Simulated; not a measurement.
# Lu2Mo2C3: what the fields show

```yaml
crystal:
  lattice:
    - [-1.83981, 3.29108, 5.21958]
    - [-1.83981, -3.29108, 5.21958]
    - [9.30125, 0.00000, 5.19421]
  atoms:
    - { symbol: C, position: [0.98986, 0.98986, 0.26753] }
    - { symbol: C, position: [0.48986, 0.48986, 0.26753] }
    - { symbol: C, position: [0.48986, 0.98986, 0.76753] }
    - { symbol: C, position: [0.98986, 0.48986, 0.76753] }
    - { symbol: C, position: [0.01014, 0.01014, 0.73247] }
    - { symbol: C, position: [0.51014, 0.51014, 0.73247] }
    - { symbol: C, position: [0.51014, 0.01014, 0.23247] }
    - { symbol: C, position: [0.01014, 0.51014, 0.23247] }
    - { symbol: C, position: [0.00000, 0.00000, 0.00000] }
    - { symbol: C, position: [0.50000, 0.50000, 0.00000] }
    - { symbol: C, position: [0.50000, 0.00000, 0.50000] }
    - { symbol: C, position: [0.00000, 0.50000, 0.50000] }
    - { symbol: Lu, position: [0.85090, 0.85090, 0.61619] }
    - { symbol: Lu, position: [0.35090, 0.35090, 0.61619] }
    - { symbol: Lu, position: [0.35090, 0.85090, 0.11619] }
    - { symbol: Lu, position: [0.85090, 0.35090, 0.11619] }
    - { symbol: Lu, position: [0.14910, 0.14910, 0.38381] }
    - { symbol: Lu, position: [0.64910, 0.64910, 0.38381] }
    - { symbol: Lu, position: [0.64910, 0.14910, 0.88381] }
    - { symbol: Lu, position: [0.14910, 0.64910, 0.88381] }
    - { symbol: Mo, position: [0.64179, 0.64179, 0.85289] }
    - { symbol: Mo, position: [0.14179, 0.14179, 0.85289] }
    - { symbol: Mo, position: [0.14179, 0.64179, 0.35289] }
    - { symbol: Mo, position: [0.64179, 0.14179, 0.35289] }
    - { symbol: Mo, position: [0.35821, 0.35821, 0.14711] }
    - { symbol: Mo, position: [0.85821, 0.85821, 0.14711] }
    - { symbol: Mo, position: [0.85821, 0.35821, 0.64711] }
    - { symbol: Mo, position: [0.35821, 0.85821, 0.64711] }
```

Space group C2/m; a structure from a database of computed crystals, not necessarily the ambient phase; computed without spin polarisation.

Theory: DFT PBEsol, scalar-relativistic, plane waves, PAW.

In a PAW calculation such maps are meaningful between the atoms, not at the nuclei.

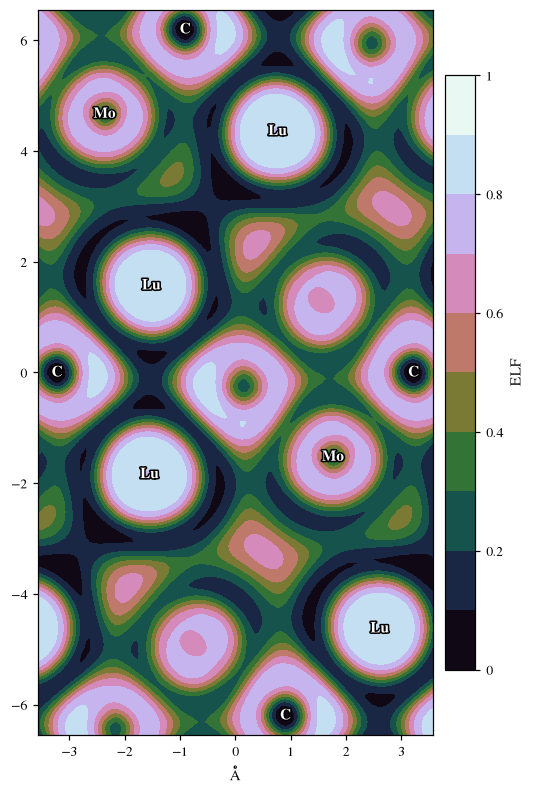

Figure 1. ELF on the (101̄) plane of the calculation cell.

Read the bonding off the picture.

The plane passes through C, Lu and Mo nuclei. Atoms just off the plane (C, 0.3 Å away and Mo, 0.3 Å away) can leave unmarked features too. Lu–C (2.32 Å): the ELF peaks at about 0.80 in the valence shell of C, 0.7 Å from its nucleus, and drops to about 0.15 between the two atoms (no shared electron pair shows on this line). Mo–C (2.10 Å): the ELF peaks at about 0.75 in the valence shell of C, 0.7 Å from its nucleus, and is about 0.30 at the midpoint. The features right at Lu and Mo lie inside the PAW spheres, where the map follows smoothed inner orbitals and isn't to be read closely.

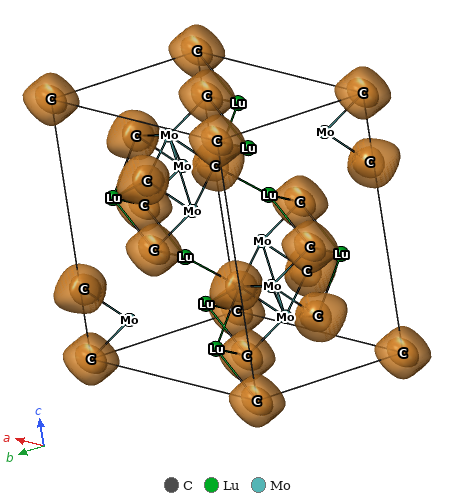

Figure 2. Isosurface of the electron localisation function at 0.7 (orange), seen at an oblique angle. Only the valence region is drawn (cores and ρ < 0.01 e/Å³ removed). Sticks mark near contacts.

Describe the localisation domains.

The ELF exceeds this value in twelve regions wrapped around C (the valence shell of each), counted in one cell of 28 atoms. Regions shared between cells count once. Profiles from the grid: Mo–C (2.02 Å): the ELF peaks at about 0.80 in the valence shell of C, 0.6 Å from its nucleus, and is about 0.30 at the midpoint.

Does the calculation give a band gap?

It has no gap at the Fermi level in this calculation.

Timing: the PBEsol single point behind this (28 atoms in its input) needed 17 s on 8 threads of Intel Xeon Platinum 8375C (Ice Lake), with a peak memory of 3.5 GiB. The command was `dft run input.yaml --threads 8 --pin off --max-ram 14336MiB --backend cpu --events-out ev --progress --plain --runs-dir out`. The host was shared, so the time is rough. The program was a development build.
